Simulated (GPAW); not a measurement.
# TePtSe (P3m1) in GPAW: convergence with plane-wave cutoff (eV)

Aim: find how far plane-wave cutoff (eV) must go before the results for TePtSe settle, at PBE. This setting moves, with any that are tied to it; all else stays.

All numbers are computed with GPAW 26.7.0; they aren't measurements. Logs are shortened: lines on timing, memory, paths and dates and some standing lists are left out, and cuts for length are marked. The log counts tension as positive stress, the text compression.

### 1 The structure

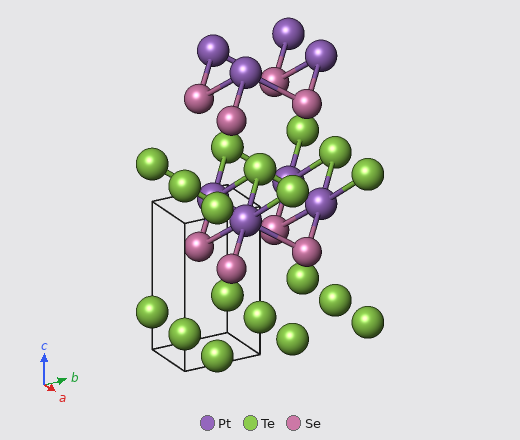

The structure, seen slightly off an axis (platinum purple, tellurium green, selenium pink).

The cell comes from a database or a generator and needn't be the stable form of this composition.

### 2 With plane-wave cutoff (eV) 200

Contents of run.py:

```python
from ase.dft.bandgap import bandgap
from ase.io import read, write
from ase.units import GPa
from gpaw import GPAW, PW

atoms = read('POSCAR')

calc = GPAW(mode=PW(200),
            xc='PBE',
            kpts={'size': (6, 6, 4), 'gamma': True},
            occupations={'name': 'fermi-dirac', 'width': 0.05},
            nbands=26,
            convergence={'density': 1e-05, 'energy': 1e-05},
            maxiter=100,
            txt='gpaw.txt')
atoms.calc = calc
energy = atoms.get_potential_energy()
forces = atoms.get_forces()
stress = atoms.get_stress()
calc.write('gs.gpw')
write('result.traj', atoms)
print(f'Energy: {energy:.6f} eV')
print('Forces (eV/A):')
print(forces.round(4))
print('Stress (GPa):', (stress / GPa).round(3))
print('Fermi level:', round(calc.get_fermi_level(), 4), 'eV')
print(f'Gap: {bandgap(calc)[0]:.4f} eV, direct: {bandgap(calc, direct=True)[0]:.4f} eV')
```

Contents of POSCAR:

```
TePtSe
1.0
    3.9076674072      0.0000000000      0.0000000000
   -1.9538337036      3.3841392442      0.0000000000
    0.0000000000      0.0000000000      5.3424144800
Pt Te Se
1 1 1
Direct
    0.3333333333      0.6666666667      0.9924856600
    0.0000000000      0.0000000000      0.2526146700
    0.6666666667      0.3333333333      0.7548986700
```

Potentials or basis: GPAW PAW data sets (gpaw-data 1.2.1), pw.

Launch:

```sh
$ OMP_NUM_THREADS=1 python run.py
```

It took 8.6 s on 1 thread of Arm Neoverse V1, shared host; peak memory 0.13 GiB.

What came out:

* Free energy: -13.0767 eV
* Pressure: -0.3 GPa
* Largest force: 0.210 eV/Å
* Band gap on the k mesh: none (metal or under the smearing width)

### 3 With plane-wave cutoff (eV) 250

Edit run.py of step 2 so:

```diff
@@ -7,3 +7,3 @@
 
-calc = GPAW(mode=PW(200),
+calc = GPAW(mode=PW(250),
             xc='PBE',
```

POSCAR is that of step 2.

Potentials or basis: GPAW PAW data sets (gpaw-data 1.2.1), pw.

Launch:

```sh
$ OMP_NUM_THREADS=1 python run.py
```

Run time: 9.2 s. Hardware: 1 thread of Arm Neoverse V1, shared host; peak memory 0.14 GiB.

What came out:

```
Free energy            : -13.4900 eV
Pressure               : -1.7 GPa
Largest force          : 0.217 eV/Å
Band gap on the k mesh : none (metal or under the smearing width)
```

### 4 With plane-wave cutoff (eV) 300

Edit run.py of step 3 so:

```diff
@@ -7,3 +7,3 @@
 
-calc = GPAW(mode=PW(250),
+calc = GPAW(mode=PW(300),
             xc='PBE',
```

POSCAR is that of step 3.

Launch:

```sh
$ OMP_NUM_THREADS=1 python run.py
```

Wall time 11 s (1 thread of Arm Neoverse V1, shared host); peak memory 0.14 GiB.

What came out:

```
Free energy            : -13.8786 eV
Pressure               : -1.2 GPa
Largest force          : 0.222 eV/Å
Band gap on the k mesh : none (metal or under the smearing width)
```

### 5 With plane-wave cutoff (eV) 350

Edit run.py of step 4 so:

```diff
@@ -7,3 +7,3 @@
 
-calc = GPAW(mode=PW(300),
+calc = GPAW(mode=PW(350),
             xc='PBE',
```

POSCAR is that of step 4.

Launch:

```sh
$ OMP_NUM_THREADS=1 python run.py
```

It took 16 s on 1 thread of Arm Neoverse V1, shared host; peak memory 0.15 GiB.

What came out:

```
Free energy            : -14.1069 eV
Pressure               : 0.1 GPa
Largest force          : 0.218 eV/Å
Band gap on the k mesh : none (metal or under the smearing width)
```

### 6 With plane-wave cutoff (eV) 400

Edit run.py of step 5 so:

```diff
@@ -7,3 +7,3 @@
 
-calc = GPAW(mode=PW(350),
+calc = GPAW(mode=PW(400),
             xc='PBE',
```

POSCAR is that of step 5.

Potentials or basis: GPAW PAW data sets (gpaw-data 1.2.1), pw.

Launch:

```sh
$ OMP_NUM_THREADS=1 python run.py
```

Wall time 15 s (1 thread of Arm Neoverse V1, shared host); peak memory 0.16 GiB.

Results:

```
Free energy            : -14.2068 eV
Pressure               : 1.0 GPa
Largest force          : 0.229 eV/Å
Band gap on the k mesh : none (metal or under the smearing width)
```

### 7 With plane-wave cutoff (eV) 500

Edit run.py of step 6 so:

```diff
@@ -7,3 +7,3 @@
 
-calc = GPAW(mode=PW(400),
+calc = GPAW(mode=PW(500),
             xc='PBE',
```

POSCAR is that of step 6.

Launch:

```sh
$ OMP_NUM_THREADS=1 python run.py
```

Wall time 26 s (1 thread of Arm Neoverse V1, shared host); peak memory 0.17 GiB.

It converged, with:

| Item | Value |
| --- | --- |
| Free energy | -14.2564 eV |
| Pressure | 1.6 GPa |
| Largest force | 0.228 eV/Å |
| Band gap on the k mesh | none (metal or under the smearing width) |

### 8 With plane-wave cutoff (eV) 600

Edit run.py of step 7 so:

```diff
@@ -7,3 +7,3 @@
 
-calc = GPAW(mode=PW(500),
+calc = GPAW(mode=PW(600),
             xc='PBE',
```

POSCAR is that of step 7.

Launch:

```sh
$ OMP_NUM_THREADS=1 python run.py
```

It took 32 s on 1 thread of Arm Neoverse V1, shared host; peak memory 0.19 GiB.

Results (log left out):

```yaml
Free_energy: -14.2620 eV
Pressure: 1.7 GPa
Largest_force: 0.228 eV/Å
Band_gap_on_the_k_mesh: none (metal or under the smearing width)
```

### 9 With plane-wave cutoff (eV) 800

Edit run.py of step 8 so:

```diff
@@ -7,3 +7,3 @@
 
-calc = GPAW(mode=PW(600),
+calc = GPAW(mode=PW(800),
             xc='PBE',
```

POSCAR is that of step 8.

Potentials or basis: GPAW PAW data sets (gpaw-data 1.2.1), pw.

Launch:

```sh
$ OMP_NUM_THREADS=1 python run.py
```

It took 48 s on 1 thread of Arm Neoverse V1, shared host; peak memory 0.23 GiB.

It converged, with:

| Quantity | Value |
| --- | --- |
| Free energy | -14.2632 eV |
| Pressure | 1.7 GPa |
| Largest force | 0.228 eV/Å |
| Band gap on the k mesh | none (metal or under the smearing width) |

### 10 With plane-wave cutoff (eV) 1000

Edit run.py of step 9 so:

```diff
@@ -7,3 +7,3 @@
 
-calc = GPAW(mode=PW(800),
+calc = GPAW(mode=PW(1000),
             xc='PBE',
```

POSCAR is that of step 9.

Potentials or basis: GPAW PAW data sets (gpaw-data 1.2.1), pw.

Launch:

```sh
$ OMP_NUM_THREADS=1 python run.py
```

gpaw.txt:

```text
__  _  _
 | _ |_)|_||  |
 |__||  | ||/\| - 26.7.0

Input parameters:
  mode=PW(ecut=1000.0),
  convergence={'density': 1e-05, 'energy': 1e-05},
  kpts=MonkhorstPack(size=(6, 6, 4), gamma=True),
  maxiter=100,
  nbands=26,
  occupations=Occupations(name='fermi-dirac', width=0.05),
  xc=XC(name='PBE')

Diagonalizing LCAO Hamiltonian
Converting LCAO to pw mode

         Pt

             Se

       Te

Atoms  # Å, Bohr magnetons
|   | symbol |         x |        y |        z |    initial magnetic moments |
|---|--------|-----------|----------|----------|-----------------------------|
| 0 |     Pt | -0.000000 | 2.256093 | 5.302270 | ( 0.0000,  0.0000,  0.0000) |
| 1 |     Te |  0.000000 | 0.000000 | 1.349572 | ( 0.0000,  0.0000,  0.0000) |
| 2 |     Se |  1.953834 | 1.128046 | 4.032982 | ( 0.0000,  0.0000,  0.0000) |

Unit cell  # Å
| periodic |         x |        y |        z |  lengths |     angles |
|----------|-----------|----------|----------|----------|------------|
|      yes |  3.907667 | 0.000000 | 0.000000 | 3.907667 |  90.000000 |
|      yes | -1.953834 | 3.384139 | 0.000000 | 3.907667 |  90.000000 |
|      yes |  0.000000 | 0.000000 | 5.342414 | 5.342414 | 120.000000 |

Number of symmetries: 6
Symmetry operations  # r_c * U_cc + t_c -> r_c
|   | kind |            matrix            |
|---|------|------------------------------|
| 0 |  σ   |  1, 1, 0,  0,-1, 0,  0, 0, 1 |
| 1 |  E   |  1, 0, 0,  0, 1, 0,  0, 0, 1 |
| 2 |  C3  |  0, 1, 0, -1,-1, 0,  0, 0, 1 |
| 3 |  σ   |  0,-1, 0, -1, 0, 0,  0, 0, 1 |
| 4 |  σ   | -1, 0, 0,  1, 1, 0,  0, 0, 1 |
| 5 |  C3  | -1,-1, 0,  1, 0, 0,  0, 0, 1 |

BZ-sampling:
  Number of BZ points: 144
  Number of IBZ points: 24

  Monkhorst-Pack size: [6, 6, 4]
  Monkhorst-Pack shift: [0.08333333333333333, 0.08333333333333333, 0.125]

K-points  # in reciprocal-cell coordinates
[... 101 lines left out ...]
    projectors
    | kind |    occ | energy [eV] | rcut [Å] |
    |------|--------|-------------|----------|
    |   4s |  2.000 |     -17.277 |    0.847 |
    |   4p |  4.000 |      -6.512 |    1.005 |
    |    s |        |       9.935 |    0.847 |
    |    p |        |      20.699 |    1.005 |
    |    d |        |       0.000 |    0.847 |

    Using partial waves for Se as LCAO basis

Reference energy: -751269.578332  # eV

eigensolver:
  PPCG
  Converge bands: occupied
  niter=2

density mixing:
  MSR1-Mixer
  Pratt-step length: 0.05
  Maximum mixing coefficient: 0.75
  Old densities: 10
  SVD Regularization: 0.005
  Good broyden scale: 1.0
  Trust region scale: 1.0
  Backstep threshold: 4.0
  History deletion threshold: 6.0
  Fourier metric: weight=20.0, sigma=0.015

occupation numbers:
  Fermi-Dirac:
    width: 0.0500  # eV

poisson solver:
  ecut: 8000.0  # eV

xc functional:
  name: PBE with 2 nearest neighbor stencil

convergence criteria:
[... 6 lines left out ...]
|iter     | |      energy | eigst |  dens |
|---------|-|-------------|-------|-------|
|iter:   1| |  -14.939052 | +0.19 |       |
|iter:   2| |  -14.698628 | -1.97 | -1.13 |
|iter:   3| |  -14.296696 | -2.05 | -1.19 |
|iter:   4| |  -14.269357 | -3.00 | -1.56 |
|iter:   5| |  -14.260425 | -3.39 | -1.87 |
|iter:   6| |  -14.260255 | -4.22 | -2.47 |
|iter:   7| |  -14.260142 | -4.88 | -2.80 |
|iter:   8| |  -14.260180c| -5.42 | -3.28 |
|iter:   9| |  -14.260184c| -6.65 | -3.92 |
|iter:  10| |  -14.260184c| -8.14c| -4.67 |
|iter:  11| |  -14.260184c| -7.89c| -5.09c|

Converged in 11 steps
Energy contributions relative to reference atoms: (reference = -751269.578332)

Energy contributions:
  Kinetic:           3.111754
  Coulomb:          -5.144784
  Zero:             -0.416572
  External:          0.000000
  Xc:              -11.807099
  Entropy:          -0.006967
  Spinorbit:         0.000000
  ----------------------------
  Free energy:     -14.263668
  Extrapolated:    -14.260184

dipole moment: (-8.496523, -14.336536, 17.171164)  # |e|*Ang

Fermi level: 7.832
Eigenvalues  # (at kpt = [0.000, 0.000, 0.000])
| band index |      eig [eV] | occ [0-2] |
|------------|---------------|-----------|
|          0 |       -45.759 |     2.000 |
|        ... |               |           |
|          5 |         1.205 |     2.000 |
|          6 |         2.008 |     2.000 |
|          7 |         2.008 |     2.000 |
|          8 |         4.052 |     2.000 |
|          9 |         4.052 |     2.000 |
|         10 |         5.230 |     2.000 |
[... 8 lines left out ...]
|         19 |        14.425 |     0.000 |
|         20 |        17.641 |     0.000 |
|        ... |               |           |
|         25 |        19.300 |     0.000 |

No gap
No difference between direct/indirect transitions

Forces  # eV/Ang
|        x |        y |        z |
|----------|----------|----------|
| -0.00000 |  0.00000 | -0.03635 |  # Pt   0
| -0.00000 | -0.00000 |  0.22794 |  # Te   1
| -0.00000 |  0.00000 | -0.19150 |  # Se   2

Stress tensor  # eV/Ang^3
|         x |         y |         z |
|-----------|-----------|-----------|
| -0.013503 | -0.000000 |  0.000000 |
|  0.000000 | -0.013503 | -0.000000 |
|  0.000000 | -0.000000 | -0.004491 |

# Writing to gs.gpw (mode='')
```

stdout:

```text
Energy: -14.260184 eV
Forces (eV/A):
[[-0.      0.     -0.0364]
 [-0.     -0.      0.2279]
 [-0.      0.     -0.1915]]
Stress (GPa): [-2.163 -2.163 -0.719 -0.     0.    -0.   ]
Fermi level: 7.8323 eV
Gap: 0.0000 eV, direct: 0.0000 eV
```

Wall time 64 s (1 thread of Arm Neoverse V1, shared host); peak memory 0.27 GiB.

Results:

```
Free energy            : -14.2637 eV
Pressure               : 1.7 GPa
Largest force          : 0.228 eV/Å
Band gap on the k mesh : none (metal or under the smearing width)
```

### 11 Summary

| plane-wave cutoff (eV) | energy less the tightest run, at zero smearing (meV/atom) | pressure (GPa) | largest force (eV/Å) | SCF cycles | CPU time (s) | peak memory (GiB) |
| --- | --- | --- | --- | --- | --- | --- |
| 200 | 395.61 | -0.31 | 0.210 | 11 | 8.6 | 0.13 |
| 250 | 257.88 | -1.69 | 0.217 | 11 | 9.2 | 0.14 |
| 300 | 128.35 | -1.23 | 0.222 | 11 | 11 | 0.14 |
| 350 | 52.26 | 0.05 | 0.218 | 11 | 16 | 0.15 |
| 400 | 18.96 | 0.97 | 0.229 | 11 | 15 | 0.16 |
| 500 | 2.43 | 1.59 | 0.228 | 11 | 26 | 0.17 |
| 600 | 0.57 | 1.67 | 0.228 | 11 | 32 | 0.19 |
| 800 | 0.14 | 1.68 | 0.228 | 11 | 48 | 0.23 |
| 1000 | 0.00 | 1.68 | 0.228 | 11 | 64 | 0.27 |

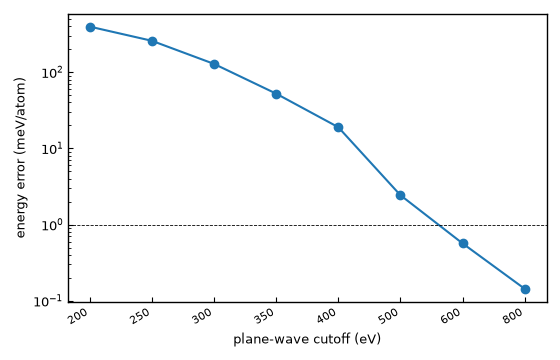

Size of the energy error against the tightest run, which is left out; errors under 0.01 meV/atom are drawn at 0.01, and the dashed line marks 1 meV/atom.

Against the tightest run, the energy stays within 1 meV/atom from 600 on; the pressure stays within 0.1 GPa from 500 on; the largest force stays within 0.005 eV/Å from 400 on. The tightest run that finished is the yardstick and may itself not be fully converged.
